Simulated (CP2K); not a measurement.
## Energy of AlPt along an even scaling of the cell

System: AlPt (2 atoms in the cell).
Method: Kohn-Sham DFT of a periodic cell, PBEsol, GTH-PBE with UZH-TZVP basis, no spin polarisation (CP2K 2026.2).

The 6 runs differ only in the geometry, by an even scaling of the cell at fixed fractional positions. The structure derives from a Materials Project entry.

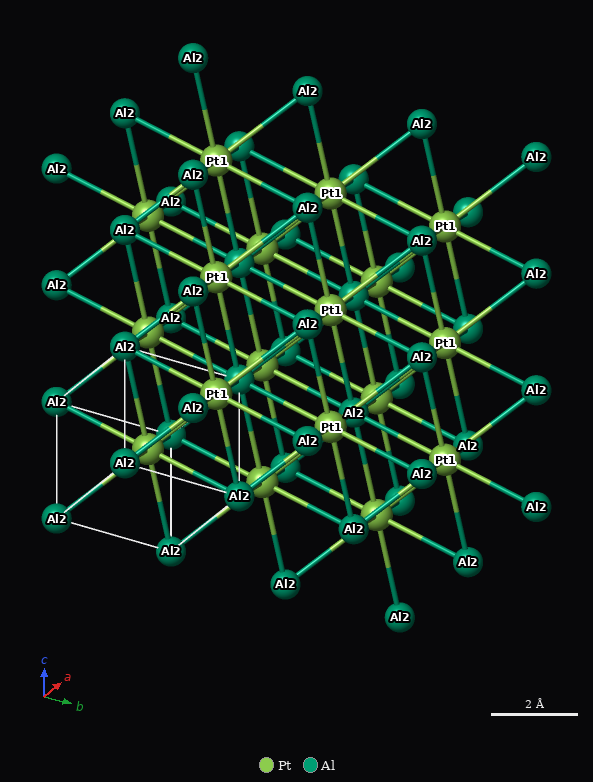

Figure 1. The structure of run 4 (ball-and-stick view of the cell of the calculation, repeated 2 × 3 × 3, seen at an oblique angle; atoms are numbered from 1 in the order of the input).

## Input of run 4
```
&GLOBAL
  PROJECT alpt_eos
  RUN_TYPE ENERGY_FORCE
  PRINT_LEVEL LOW
&END GLOBAL
&FORCE_EVAL
  METHOD QS
  STRESS_TENSOR ANALYTICAL
  &DFT
    BASIS_SET_FILE_NAME BASIS_MOLOPT_UZH
    POTENTIAL_FILE_NAME POTENTIAL_UZH
    WFN_RESTART_FILE_NAME previous-RESTART.kp
    &MGRID
      CUTOFF 450
      REL_CUTOFF 60
      NGRIDS 5
    &END MGRID
    &QS
      METHOD GPW
      EPS_DEFAULT 1.0E-10
    &END QS
    &KPOINTS
      SCHEME MONKHORST-PACK 9 9 9
      GAMMA_CENTERED T
      SYMMETRY T
      SYMMETRY_BACKEND SPGLIB
    &END KPOINTS
    &SCF
      SCF_GUESS RESTART
      EPS_SCF 1.0E-6
      MAX_SCF 100
      ADDED_MOS 13
      CHOLESKY OFF
      EPS_EIGVAL 1.0E-7
      &DIAGONALIZATION ON
        ALGORITHM STANDARD
      &END DIAGONALIZATION
      &MIXING ON
        METHOD BROYDEN_MIXING
        ALPHA 0.4
        BETA 1.5
        NBUFFER 8
      &END MIXING
      &SMEAR ON
        METHOD FERMI_DIRAC
        ELECTRONIC_TEMPERATURE [K] 580.226
      &END SMEAR
    &END SCF
    &XC
      &XC_FUNCTIONAL
        &GGA_X_PBE_SOL
        &END GGA_X_PBE_SOL
        &GGA_C_PBE_SOL
        &END GGA_C_PBE_SOL
      &END XC_FUNCTIONAL
    &END XC
    &PRINT
      &KPOINTS ON
      &END KPOINTS
      &MULLIKEN ON
      &END MULLIKEN
      &MO ON
        ENERGIES T
        OCCUPATION_NUMBERS T
        &EACH
          QS_SCF 0
        &END EACH
        ADD_LAST NUMERIC
      &END MO
    &END PRINT
  &END DFT
  &SUBSYS
    &CELL
      ABC 3.1120204112 3.1120204112 3.1120204112
      ALPHA_BETA_GAMMA 90.0000000000 90.0000000000 90.0000000000
      PERIODIC XYZ
    &END CELL
    &COORD
      Pt  1.5560102056 1.5560102056 1.5560102056
      Al  0.0000000000 0.0000000000 0.0000000000
    &END COORD
    &KIND Pt
      BASIS_SET TZVP-MOLOPT-PBE-GTH-q18
      POTENTIAL GTH-PBE-q18
    &END KIND
    &KIND Al
      BASIS_SET TZVP-MOLOPT-PBE-GTH-q3
      POTENTIAL GTH-PBE-q3
    &END KIND
    &PRINT
      &ATOMIC_COORDINATES ON
      &END ATOMIC_COORDINATES
      &CELL ON
      &END CELL
      &SYMMETRY ON
      &END SYMMETRY
    &END PRINT
  &END SUBSYS
  &PRINT
    &FORCES ON
    &END FORCES
    &STRESS_TENSOR ON
    &END STRESS_TENSOR
  &END PRINT
&END FORCE_EVAL
```

Command:
```bash
OMP_NUM_THREADS=1 cp2k.psmp -i alpt_eos.inp -o alpt_eos.out
```

Run 5 differs from it as follows:
```diff
-      ABC 3.1120204112 3.1120204112 3.1120204112
+      ABC 3.1322289022 3.1322289022 3.1322289022
-      Pt  1.5560102056 1.5560102056 1.5560102056
+      Pt  1.5661144511 1.5661144511 1.5661144511
```

## Results, with one run withheld

```tsv
run	volume per atom (Å³)	free energy per atom, from the lowest run given (meV)	pressure (GPa)
1	13.888	13.29	8.30
2	14.183	2.47	3.51
3	14.478	0.00	−0.75
4	15.069	16.54	−7.94
5	15.365	?	?
6	15.660	56.66	−13.61
```

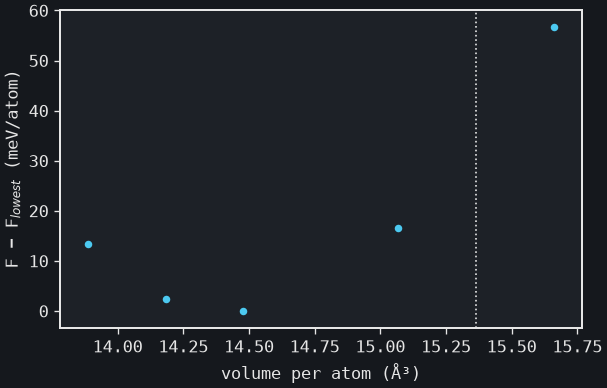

Figure 2. Free energy per atom of the runs given; the dotted line marks run 5.

Fit the runs given and predict run 5.

A cubic polynomial in V^(−2/3) (the Birch–Murnaghan form), fitted to the 5 runs given, misses them by under 0.01 meV per atom. With x = V^(−2/3) − 0.16715 Å⁻², it reads F = 1.7345 − 2299.8 x + 7.071e+05 x² + 1.6547e+06 x³ (meV per atom). At run 5 it gives 34.02 meV per atom, and the run itself gives 34.00. The slope of the fit gives a pressure −dF/dV of −10.94 GPa there, and the run prints −10.94 GPa. The fit has its minimum at 14.423 Å³ per atom, where V d²F/dV² gives 201 GPa: the bulk modulus at this level, since symmetry fixes the shape and the positions.

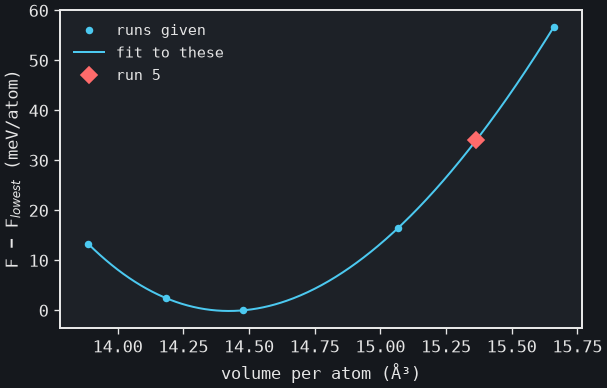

Figure 3. The fit and the withheld run.

## Some lines of the output (run 5)
```
[...]
 CELL| Volume [angstrom^3]:                                            30.729853
 CELL_REF| Volume [angstrom^3]:                                        30.729853
                        Smear method:                                FERMI_DIRAC
  Step     Update method      Time    Convergence         Total energy    Change
  Fermi energy:                                                 0.43823952447854
  Total energy:                                              -122.22813298298625
  Total energy (extrapolated to T->0):                       -122.22800280530167
 MO| E(Fermi):            0.438240 a.u.         11.925104 eV
```

Notes: Spin–orbit coupling is left out, which matters for Pt.

Time and hardware: 6 timed runs behind this (PBEsol single point; inputs of 2 atoms) took 42 to 57 s of wall time each (median 53 s), on one thread of Arm Neoverse V2. The hosts were shared with other jobs, which can slow a run.
